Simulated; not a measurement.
**Run report: SnWO₄, band-structure calculation (part 1 of 2)**

The run: band-structure calculation of SnWO₄ (Pnna, 24 atoms in the cell). Method and program: DFT r2SCAN, scalar-relativistic, plane waves, PAW, no spin polarisation.

The structure derives from an entry of the Crystallography Open Database. Figures and captions count atoms from 1; the log counts them from 0 in places.

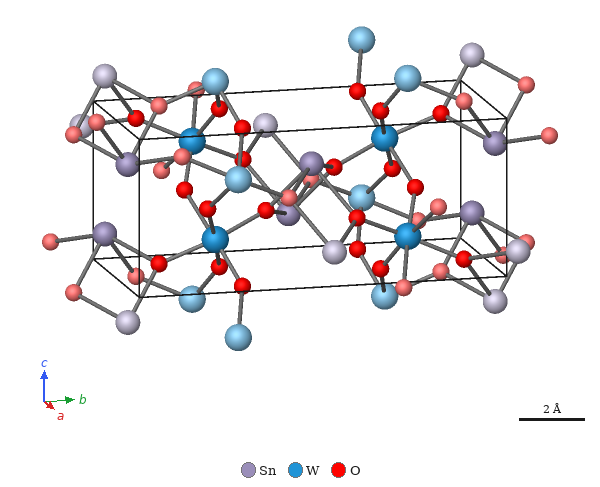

**Figure 1.** The structure (ball-and-stick view of the cell of the calculation, seen slightly off an axis; neighbours outside the cell are drawn fainter). An atom can appear more than once, as a periodic image.

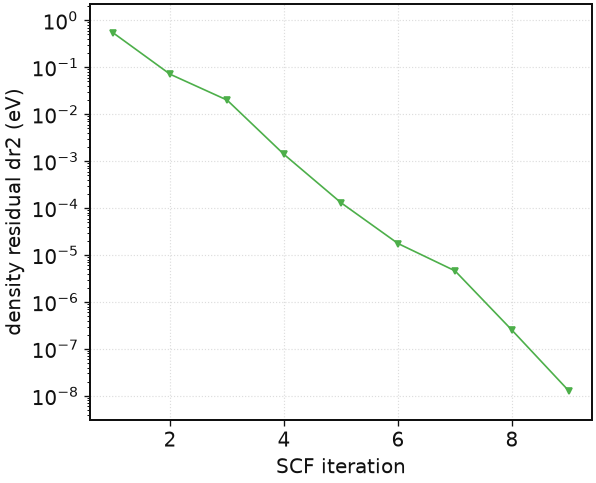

**Figure 2.** Convergence of the self-consistent field: density residual dr2 against the SCF iteration. The residual falls at every step.

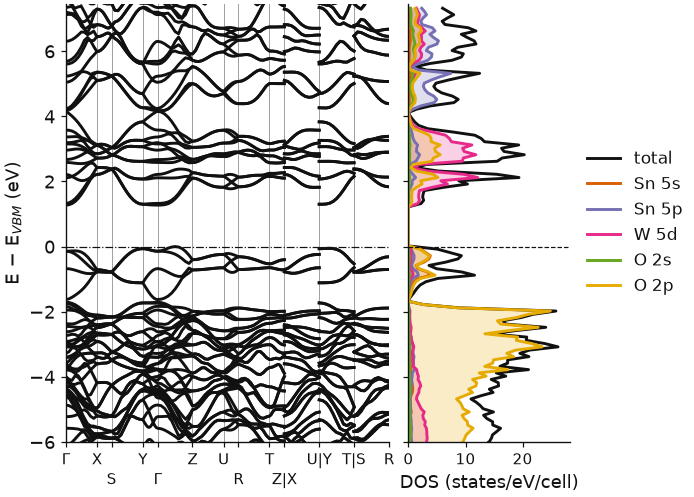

**Figure 3.** Band structure along Γ–X–S–Y–Γ–Z–U–R–T–Z|X–U|Y–T|S–R and density of states (projected on Löwdin-orthogonalised atomic shells), with energies from the valence-band top. There is a gap of 1.27 eV on this path, indirect, from between Γ and Z to Γ.

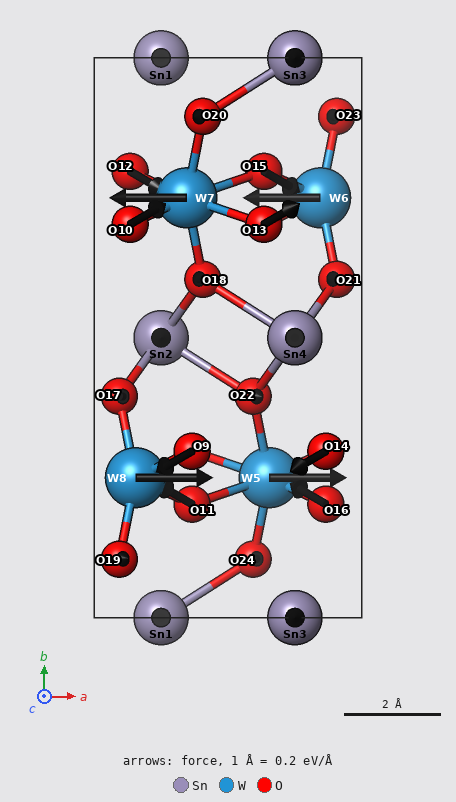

**Figure 4.** Forces on the atoms as black arrows (ball-and-stick view of the cell of the calculation, along the c axis; atoms are numbered from 1 in the order of the input). The largest act on all 4 W atoms (0.33 eV/Å); O9, O10, O11, O12, O13, O14 and 2 more (0.25 eV/Å); all 4 Sn atoms (0.13 eV/Å). The geometry is not a stationary point of this energy.

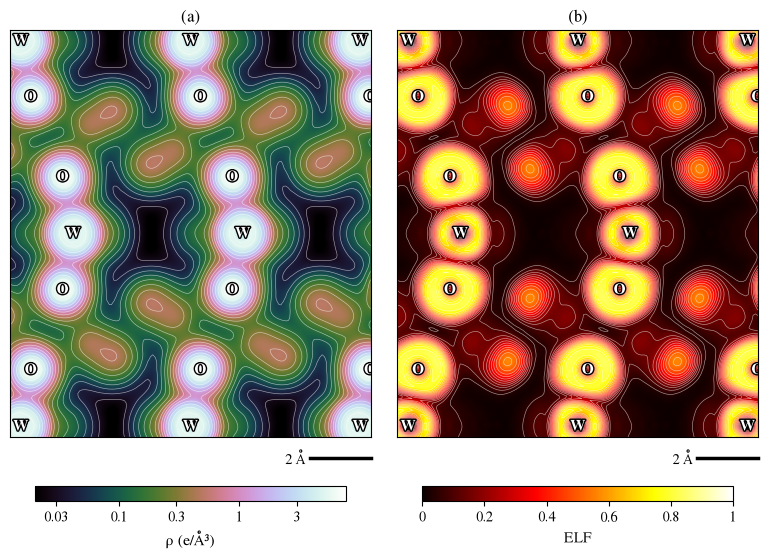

**Figure 5.** (a) valence electron density; (b) electron localisation function on the (011) plane of the conventional cell. Atoms in the plane: W and O. W–O (1.89 Å): ρ at the midpoint is about 1.2 e/Å³; the ELF peaks at about 0.80 in the valence shell of O, 0.6 Å from its nucleus, and drops to about 0.25 between the two atoms. Away from the nuclei the density in this plane falls to 0.02 e/Å³ at its lowest. The strong features right at W lie inside the PAW spheres (semicore, d or f shells) and say nothing about bonding. Core electrons are frozen (PAW), so the fields are smoothed inside the atomic spheres.

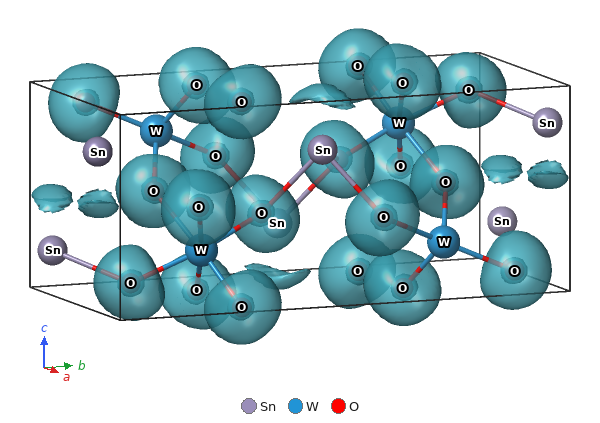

**Figure 6.** Isosurface of the ELF at 0.65 (cyan), seen slightly off an axis. Core shells and regions of very low density are left out. Sticks mark near contacts. The outline is the cell set on symmetry axes. Along the contacts the grid gives the following. W–O (1.81 Å): the ELF peaks at about 0.80 in the valence shell of O, 0.5 Å from its nucleus, and drops to about 0.30 between the two atoms. Sn–O (2.19 Å): the ELF is about 0.20 at the midpoint.

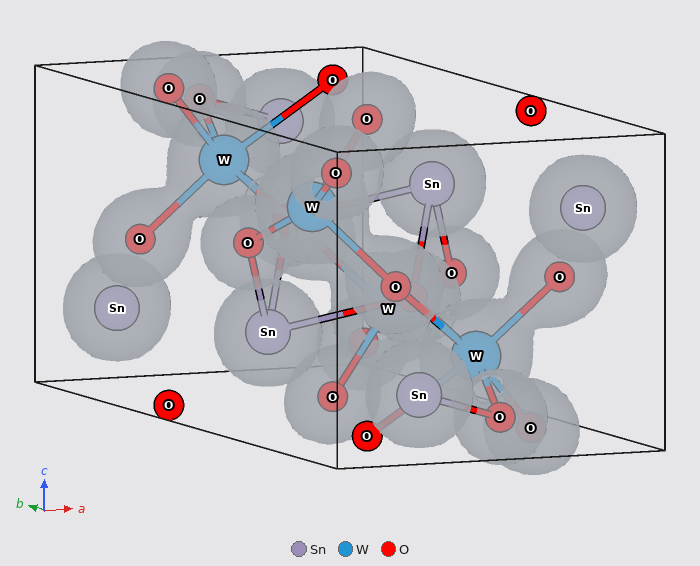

**Figure 7.** Isosurface of the valence charge density (pseudo) at 1 e/Å³ (grey), seen slightly off an axis. Sticks mark near contacts. The outline is the cell set on symmetry axes. At this value the density breaks into separate islands; it holds about 70 % of the electrons treated as valence (semicore included). It is pinched off along the Sn–O (2.19 Å) and Sn–O (2.36 Å) contacts. On the grid the lowest density along these lines, outside the cores, is 1.4 e/Å³ (W–O, 1.81 Å), 0.48 e/Å³ (Sn–O, 2.19 Å), 1.1 e/Å³ (W–O, 1.89 Å) and 0.35 e/Å³ (Sn–O, 2.36 Å).

The input and output of the run follow.

## Input file
```yaml
crystal:
  lattice:
    - [5.5945466904, 0.0, 0.0]
    - [0.0, 11.7026774971, 0.0]
    - [0.0, 0.0, 4.9879710213]
  atoms:
    - { symbol: Sn, position: [0.25, 0.0, 0.2191658151] }
    - { symbol: Sn, position: [0.25, 0.5, 0.2808341849] }
    - { symbol: Sn, position: [0.75, 0.0, 0.7808341849] }
    - { symbol: Sn, position: [0.75, 0.5, 0.7191658151] }
    - { symbol: W, position: [0.6539450648, 0.25, 0.25] }
    - { symbol: W, position: [0.8460549352, 0.75, 0.25] }
    - { symbol: W, position: [0.3460549352, 0.75, 0.75] }
    - { symbol: W, position: [0.1539450648, 0.25, 0.75] }
    - { symbol: O, position: [0.3656761843, 0.2972632342, 1.0009941531] }
    - { symbol: O, position: [0.1343238157, 0.7027367658, 1.0009941531] }
    - { symbol: O, position: [0.3656761843, 0.2027367658, 0.4990058469] }
    - { symbol: O, position: [0.1343238157, 0.7972632342, 0.4990058469] }
    - { symbol: O, position: [0.6343238157, 0.7027367658, -0.0009941531] }
    - { symbol: O, position: [0.8656761843, 0.2972632342, -0.0009941531] }
    - { symbol: O, position: [0.6343238157, 0.7972632342, 0.5009941531] }
    - { symbol: O, position: [0.8656761843, 0.2027367658, 0.5009941531] }
    - { symbol: O, position: [0.0938995296, 0.395560407, 0.6001484524] }
    - { symbol: O, position: [0.4061004704, 0.604439593, 0.6001484524] }
    - { symbol: O, position: [0.0938995296, 0.104439593, 0.8998515476] }
    - { symbol: O, position: [0.4061004704, 0.895560407, 0.8998515476] }
    - { symbol: O, position: [0.9061004704, 0.604439593, 0.3998515476] }
    - { symbol: O, position: [0.5938995296, 0.395560407, 0.3998515476] }
    - { symbol: O, position: [0.9061004704, 0.895560407, 0.1001484524] }
    - { symbol: O, position: [0.5938995296, 0.104439593, 0.1001484524] }
basis:
  ecutwfc: 500
kpoints:
  mp_grid: { grid: [6, 4, 6] }
  band_path:
    path:
      - [[0.0, 0.0, 0.0], [0.5, 0.0, 0.0], [0.5, 0.5, 0.0], [0.0, 0.5, 0.0], [0.0, 0.0, 0.0], [0.0, 0.0, 0.5], [0.5, 0.0, 0.5], [0.5, 0.5, 0.5], [0.0, 0.5, 0.5], [0.0, 0.0, 0.5]]
      - [[0.5, 0.0, 0.0], [0.5, 0.0, 0.5]]
      - [[0.0, 0.5, 0.0], [0.0, 0.5, 0.5]]
      - [[0.5, 0.5, 0.0], [0.5, 0.5, 0.5]]
    npoints: 10
hamiltonian:
  xc: r2scan
scf:
  occupations: { method: gaussian, width: 0.02 }
  n_extra_bands: 60
output:
  forces: true
  stress: true
  eigenvalues: true
  populations: true
  dos: { projected: true, de: 0.02, nscf_kmesh: { grid: [9, 6, 9] } }
  bader: false
  write_density: true
  write_potential: true
  elf: true
  volumetric_format: npy
```

Command:
```bash
dft run input.yaml --threads 8 --pin off --max-ram 22528MiB --backend cpu --events-out ev --progress --plain --runs-dir out
```

## What the program printed
```
scf.n_extra_bands = 60 over 104 filled bands (N_el = 208.0): the run solves 164 bands
Engine: dft, x86_64-unknown-linux-gnu
Pseudopotentials: kind: paw
Pseudopotential: Sn, paw, valence charge 14, recommended cutoff 500 eV (meta_gga), Sn.paw
Pseudopotential: W, paw, valence charge 14, recommended cutoff 500 eV (meta_gga), W.paw
Pseudopotential: O, paw, valence charge 6, recommended cutoff 500 eV (meta_gga), O.paw
Functional definition: r2SCAN
  parameter k0 = 0.174
  parameter k1 = 0.065
  parameter a1 = 4.9479
  exchange = r2scan_x(k0 = k0, k1 = k1, a1 = a1)
  correlation = r2scan_c
Crystal: 24 atoms, lattice volume = 326.568 Å³
Basis set: ecut = 500 eV, 8301 PW (Γ), exchange–correlation on 180×360×160 points (64 copies of the dense FFT grid, shifted against one another)
Bands: 164, of which v1, the nominal top of the filled ones, is band 104 counted from 1 (103 counted from 0)
Symmetry: 8 space group operations
Space group: Pnna (ITA 52), of the structure as read, at distance tolerance 6.9e-5 Å
k-points: 48 of 144
Non-local potential: Sn, projectors of the file, l = 0: 2, l = 1: 2, l = 2: 2, l = 3: 2
Non-local potential: W, projectors of the file, l = 0: 3, l = 1: 2, l = 2: 2, l = 3: 1
Non-local potential: O, projectors of the file, l = 0: 2, l = 1: 2, l = 2: 1
PAW form: soft (Blöchl's): semilocal exchange-correlation on the pseudo side does not see the compensation charge
PAW frozen core: Sn, regenerated for the run's functional (the file was generated under x = pbe(κ = 0.804, μ = 0.2195149727645171), c = pbe(β = 0.06672455060314922))
PAW frozen core: W, regenerated for the run's functional (the file was generated under x = pbe(κ = 0.804, μ = 0.2195149727645171), c = pbe(β = 0.06672455060314922))
PAW frozen core: O, regenerated for the run's functional (the file was generated under x = pbe(κ = 0.804, μ = 0.2195149727645171), c = pbe(β = 0.06672455060314922))
PAW one-centre angular grid: Sn, 590 points (default); XC on 249 of its mesh's 2787 points in the sphere
PAW one-centre angular grid: W, 590 points (default); XC on 160 Gauss nodes
PAW one-centre angular grid: O, 302 points (default); XC on 160 Gauss nodes
Initial density: superposition of atomic densities (neutral atoms: chi_scale 0, normalization atom), corrected by the library's trained network
Initial wavefunctions: pseudopotential atomic-orbital guess
Functional: x = r2scan, c = r2scan; τ floored in thin density (d = 2e-4 eV/Å³)
SCF iter   1: F=—  HF=-74847.717830 eV  |F-HF|=—  |Δ(HF+E_count)|=         —  Δρ=1.15e-2  dr2=5.42e-1  dr2_τ=1.43e0  ethr=1.77e-3  ⟨swp⟩=6.0  Hψ=34683  notcnv=0  defer=677
preconditioner: auto → Resta (q_TF=auto, 2.531 Å⁻¹)  ε∞=2.9  [insulator: Δε(μ)=1.455 eV  Ē_g=19.863 eV  σ=0.020 eV  W_gap=1.00  n_scr=84 (ndim 8)  ℏωp=27.3 eV  f_vac=0.040  D(μ)=0.00/eV (n_scr^D=0)  ε∞_Penn≈2.9]
SCF iter   2: F=—  HF=-74848.004699 eV  |F-HF|=—  |Δ(HF+E_count)|=   2.87e-1  Δρ=6.67e-3  dr2=7.11e-2  dr2_τ=4.61e-2  ethr=2.61e-4  ⟨swp⟩=2.0  Hψ=12367  notcnv=0  defer=2676
SCF iter   3: F=—  HF=-74848.002294 eV  |F-HF|=—  |Δ(HF+E_count)|=   2.40e-3  Δρ=3.23e-3  dr2=2.00e-2  dr2_τ=1.46e-3  ethr=3.42e-5  ⟨swp⟩=2.0  Hψ=8442  notcnv=0  defer=2676
SCF iter   4: F=—  HF=-74848.003082 eV  |F-HF|=—  |Δ(HF+E_count)|=   7.88e-4  Δρ=9.87e-4  dr2=1.39e-3  dr2_τ=2.42e-4  ethr=9.59e-6  ⟨swp⟩=2.0  Hψ=7874  notcnv=0  defer=2676
SCF iter   5: F=—  HF=-74848.003170 eV  |F-HF|=—  |Δ(HF+E_count)|=   8.82e-5  Δρ=2.41e-4  dr2=1.30e-4  dr2_τ=1.17e-5  ethr=6.69e-7  ⟨swp⟩=3.0  Hψ=10029  notcnv=0  defer=2676
SCF iter   6: F=—  HF=-74848.003184 eV  |F-HF|=—  |Δ(HF+E_count)|=   1.45e-5  Δρ=6.52e-5  dr2=1.76e-5  dr2_τ=1.22e-6  ethr=6.26e-8  ⟨swp⟩=2.0  Hψ=8454  notcnv=0  defer=2676
SCF iter   7: F=—  HF=-74848.002977 eV  |F-HF|=—  |Δ(HF+E_count)|=   2.08e-4  Δρ=3.65e-5  dr2=4.61e-6  dr2_τ=3.45e-7  ethr=8.45e-9  ⟨swp⟩=2.0  Hψ=7927  notcnv=0  defer=2676
SCF iter   8: F=—  HF=-74848.002976 eV  |F-HF|=—  |Δ(HF+E_count)|=   6.58e-7  Δρ=9.03e-6  dr2=2.51e-7  dr2_τ=2.94e-8  ethr=2.22e-9  ⟨swp⟩=2.0  Hψ=8134  notcnv=0  defer=2676
SCF iter   9: F=-74848.002976 eV  HF=-74848.002976 eV  |F-HF|=4.31e-9  |Δ(HF+E_count)|=   1.74e-8  Δρ=2.24e-6  dr2=1.27e-8  dr2_τ=1.18e-9  ethr=4.81e-11  ⟨swp⟩=16.8  Hψ=65656  notcnv=0
SCF 1 converged in 9 iterations: F = -74848.002976 eV  dr2 = 1.27e-8
  greatest PAW one-centre occupation: 0.999 electrons in one spin orbital (limit 2), on the W atom at site 7 (counted from 0), in its partial waves of l = 0
NSCF: frozen V_eff on 124 k-points
NSCF: frozen V_eff on 100 k-points
SCF converged after 9 iterations
Free energy (F): -74848.002976 eV
Harris-Foulkes:  -74848.002976 eV  (|F-HF|=4.31e-9)
Internal energy: -74848.002976 eV  (E = F + TS)
E sigma→0 (E₀):  -74848.002976 eV
Fermi energy:    9.702912 eV
--- Per-component energies (eV) ---
  E_band       = -1626.404529
  E_kinetic    = 5347.989878
  E_local      = -14106.138531  (includes V_loc(G=0)·N_el)
  E_nonlocal   = 619.063000
  E_hartree    = 6007.408699
  E_xc         = -3664.753311
  E_vxc        = -3137.379167  (∫ρ·V_xc dr)
  E_paw        = -53552.419295  (= ΣΔE_a)
  E_vpaw       = -2552.094489  (= ΣTr[D̂ρ^β])
  E_aug_tail   = 0.016242  (compensation charges beyond the density's cutoff)
  E_vtau       = 187.318762  (kinetic-family band-sum trace: ∫τ·v_τ [+ j·A + Jᵃ·Aᵃ] dr)
  E_ewald      = -15499.248088
  E_core_change = 0.078430  (= ΣΔE_core)
  E_smearing   = -0.000000  (= −TS)
  E_closure    = -0.000000  (closes the sum)
  Σ components = -74848.002976   (vs F -74848.002976, Δ=0.00e0)
```

Timing: the r2SCAN single point behind this (24 atoms in its input) took 1.9 min of wall time on 8 threads of AMD EPYC 9R14 (Zen 4), with a peak memory of 6.8 GiB. The host was shared with other jobs. The program was a development build.
